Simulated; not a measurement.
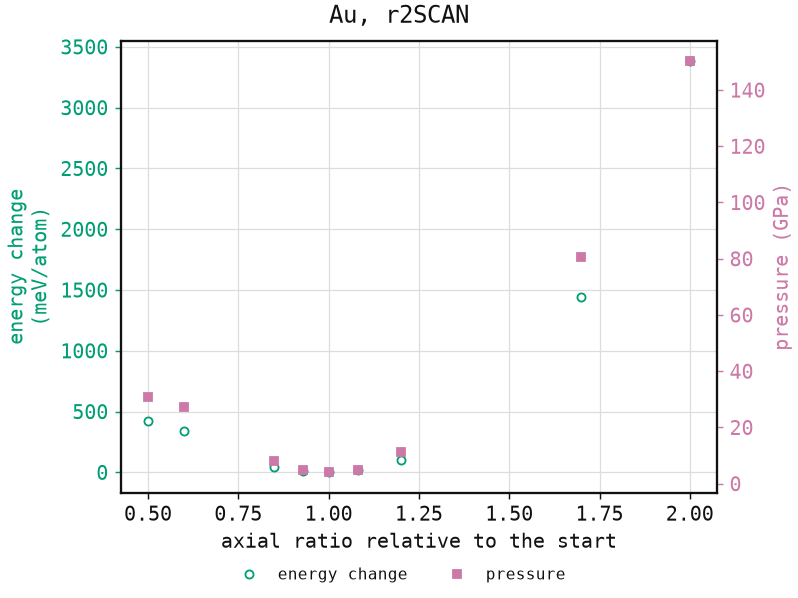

The figure shows the energy change and pressure against relative axial ratio for Au, space group Fm-3m (No. 225).

Starting cell:
```yaml
crystal:
  lattice:
    - [0.00000, 2.04550, 2.04550]
    - [2.04550, 0.00000, 2.04550]
    - [2.04550, 2.04550, 0.00000]
  atoms:
    - { symbol: Au, position: [0.00000, 0.00000, 0.00000] }
```

Calculation: deformation of a crystal at fixed volume, lengths along the axis scaled against those across it, fractional coordinates fixed, by plane-wave density functional theory with PAW datasets, free energies less that of the undisturbed cell, pressure positive in compression; scalar-relativistic. Level: r2SCAN, no spin polarisation.

```json
{"setting": "wave cutoff", "value": "500 eV"}
{"setting": "k mesh", "value": "16×16×16"}
{"setting": "occupations", "value": "Gaussian"}
{"setting": "smearing width", "value": "0.15 eV"}
{"setting": "k shift", "value": "(0, 0, 0) (mesh steps)"}
{"setting": "start", "value": "as given"}
{"setting": "path", "value": "trigonal"}
{"setting": "axis direction", "value": "(0.5774, 0.5774, 0.5774) (Cartesian unit vector)"}
```

The points at relative axial ratio 0.71 and 1.41 are left out of the plot. What values does the calculation give there?

```csv
axial ratio relative to the start,energy change (meV/atom),pressure (GPa)
0.71,191,18
1.41,437,33
```

Limits of the calculation: coarse k mesh; reference crystal is not relaxed.

Run times: 10 of the runs behind this (r2SCAN single point) took 3 to 11 s of wall time each (median 7.2 s), on one thread of Intel Xeon 6975P-C (Granite Rapids). Launch command: `dft run input.yaml --threads 1 --pin off --max-ram 2560MiB --backend cpu --events-out ev --progress --plain --runs-dir out`. The hosts were shared with other jobs. The program was a development build.
